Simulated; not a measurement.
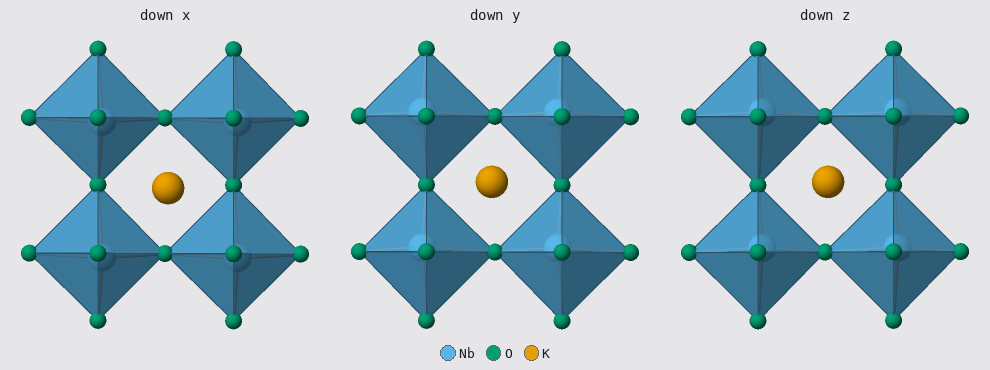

Blocks of 2 × 2 × 2 octahedra, seen down the three pseudocubic axes x, y and z (centre-to-centre directions).

The compound is KNbO3, taken as coordinates from a relaxation with DFT PBE, scalar-relativistic, plane waves, PAW.

> Which atoms centre the octahedra, which link them, and which fill the cavities?

Nb at the centres, O at the shared corners, K in the cavities: a perovskite-type framework of corner-sharing octahedra.

> Are the octahedra tilted?

The octahedra are not tilted (under 0.5° about every axis): a⁰a⁰a⁰.

> What are the Nb–O–Nb angles?

Along x: 170.0°; along y: 170.0°; along z: 170.0°.
